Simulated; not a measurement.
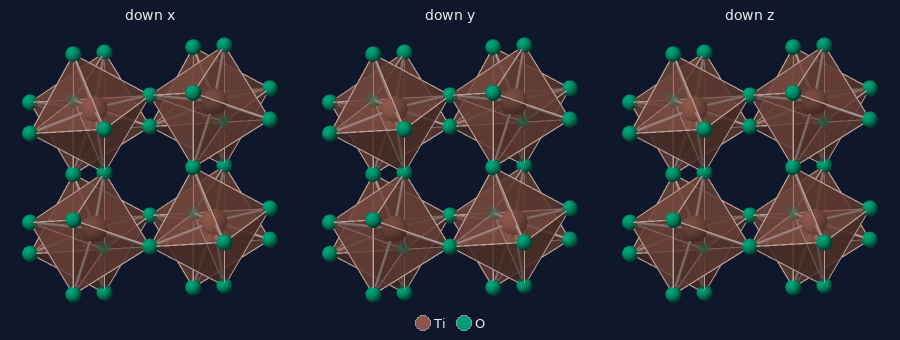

Blocks of 2 × 2 × 2 octahedra, seen down the three pseudocubic axes x, y and z (centre-to-centre directions). The cavity atoms are not drawn.

TiFeO₃. Coordinates: the end point of a relaxation with the program, DFT, PAW plane waves, pbe+U.

Which atoms centre the octahedra, which link them, and which fill the cavities?

Ti at the centres, O at the shared corners, Fe in the cavities: a perovskite-type framework of corner-sharing octahedra.

How are the octahedra tilted about each axis, and what is the Glazer symbol?

About x: out of phase, 14.0°; about y: out of phase, 14.0°; about z: out of phase, 14.0°. Glazer symbol a⁻a⁻a⁻ (angles are the components of the best-fitting rigid rotation, averaged over the octahedra).

What are the Ti–O–Ti angles?

Ti–O–Ti angles along x: 138.1°; along y: 138.1°; along z: 138.1°.

Which space group does the whole structure have?

R3c (No. 161).

Cost: the run behind this (10 atoms in its input) took 3.4 min on 2 threads of Arm Neoverse V1, with a peak memory of 0.54 GiB. The host was shared, and the program was a development build.
